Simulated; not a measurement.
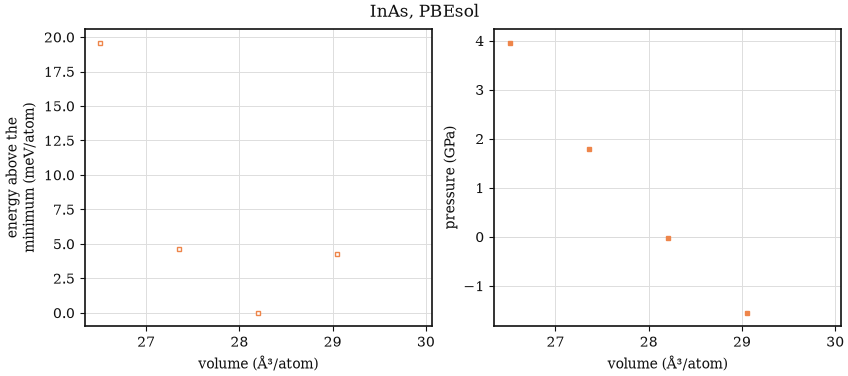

Plotted: energy above the minimum and pressure against volume for InAs, space group F-43m (No. 216).

Structure:
```
In As
1.0
     0.00000    3.04389    3.04389
     3.04389    0.00000    3.04389
     3.04389    3.04389    0.00000
In As
1 1
Direct
  0.00000 0.00000 0.00000
  0.25000 0.25000 0.25000
```

How it was computed, with an electronic-structure code: third-order Birch-Murnaghan fit to density functional energies at scaled volumes of the given relaxed cell, shape and atoms relaxed at each volume (as far as symmetry leaves them free); energies count from the fitted minimum; plane waves with PAW datasets, Γ-centred k mesh. Level: PBEsol, no spin polarisation.

- wave cutoff: 420 eV
- k mesh: 12×12×12
- occupations: Gaussian
- smearing width: 0.1 eV

The point at volume 29.895 Å³/atom is left out of the plot. What does the calculation give there?

| volume (Å³/atom) | energy above the minimum (meV/atom) | pressure (GPa) |
| --- | --- | --- |
| 29.895 | 16.0 | −2.84 |

Keep in mind: the gap is small or closes, and spin-orbit coupling could change it.

Wall times with 2 atoms in the input, where recorded: PBEsol single point (4 runs), 5.8 to 7.6 s each on one thread of Arm Neoverse V1; PBEsol cell relaxation, 25 s on one thread of Arm Neoverse V2. Each time covers all that its run computed. The hosts were shared, so the times are rough. The program was a development build.
